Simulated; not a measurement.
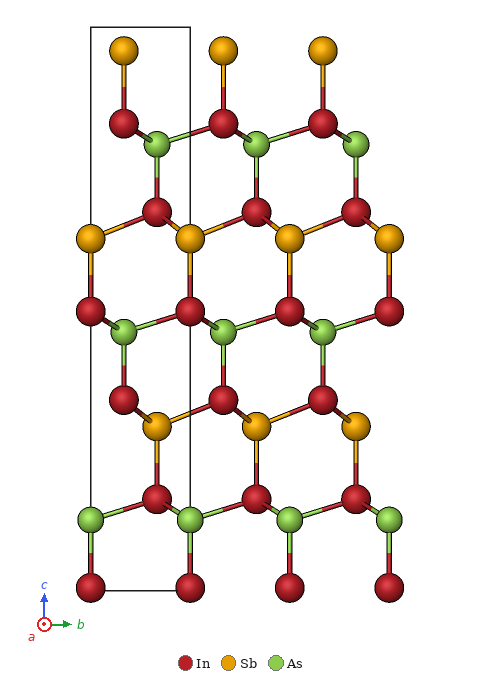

Projection along an edge of the hexagonal mesh, stacking direction c upwards. Every atom sits on one of the three columns of the mesh; call them A, B, C in the order in which they first turn up. The sequence starts with the first layer at or above the cell's origin.

The compound is In2SbAs, taken as the geometry relaxed with DFT PBE, scalar-relativistic, plane waves, PAW.

Question: Read off the stacking sequence over one period.

Answer: In(A) – As(A) – In(B) – Sb(B) – In(C) – As(C) – In(A) – Sb(A) – In(B) – As(B) – In(C) – Sb(C) (twelve layers in 22.24 Å).

Question: How are the As and Sb layers alone stacked?

Answer: As and Sb layers alone: ABCABC, the cubic close-packed type.

Question: Which positions between or in the As and Sb layers do the other atoms fill?

Answer: In: six tetrahedral sites (per hexagonal cell).

Cost: a run of the PBE cell relaxation behind this (4 atoms in its input) took 7.3 min on one thread of Arm Neoverse V1. The host was shared, and the program was a development build.
